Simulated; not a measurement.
System: BaTiO₃, space group P4mm (No. 99).

Starting cell:
```
CELL_PARAMETERS angstrom
4.13092 0.00000 0.00000
0.00000 4.13092 0.00000
0.00000 0.00000 3.93685
ATOMIC_POSITIONS crystal
Ba 0.50000 0.50000 0.57791
Ti 0.00000 0.00000 0.09003
O 0.00000 0.50000 0.06698
O 0.50000 0.00000 0.06698
O 0.00000 0.00000 0.55810
```

Method: Born effective charges by linear response at the zone centre, in units of the proton charge, Cartesian axes of the given cell; DFT, r2SCAN, plane waves, PAW. Level: r2SCAN, no spin polarisation.

periodic directions 3; potentials PAW; wave cutoff 500 eV; k mesh 6×6×6.

Describe the result: the mean Born effective charge of each atom. The cases: Ba; Ti; O 1; O 2; O 3.

The largest in size is that of Ti, 6.79 e, and the charges add up to 0.00 e. O 3 is the most anisotropic: its diagonal components run from −5.53 to −1.92 e. The Born charge xx, in e, is 2.686 for Ba, 6.801 for Ti, −2.166 for O 1, −5.401 for O 2 and −1.920 for O 3. The Born charge zz, in e, is 2.771 for Ba, 6.774 for Ti, −2.009 for O 1, −2.009 for O 2 and −5.526 for O 3.

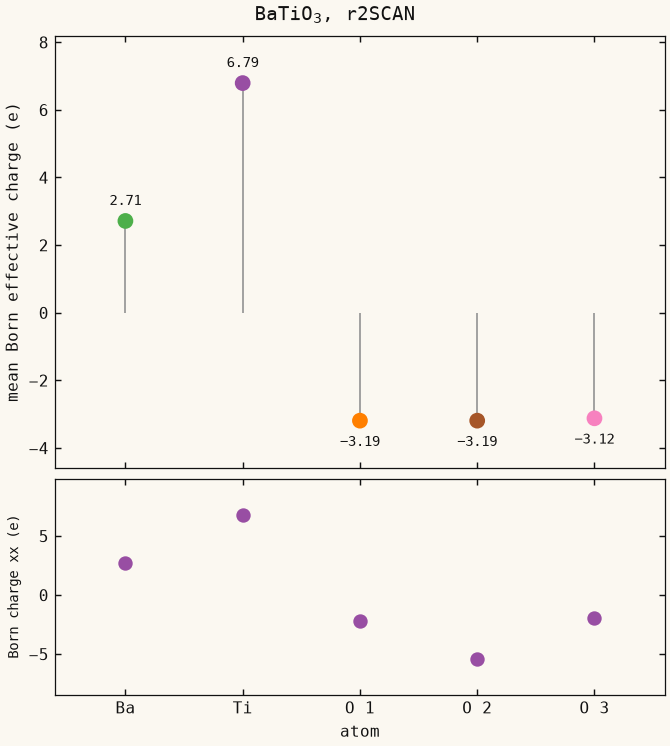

Limits of the calculation: empty bands loosely converged; reference bands not vouched for.

The run behind this (5 atoms in its input) took 29 s of wall time on one NVIDIA H100 GPU, with 2 threads of AMD EPYC 7R13 (Zen 3). The host was shared, and the program was a development build.
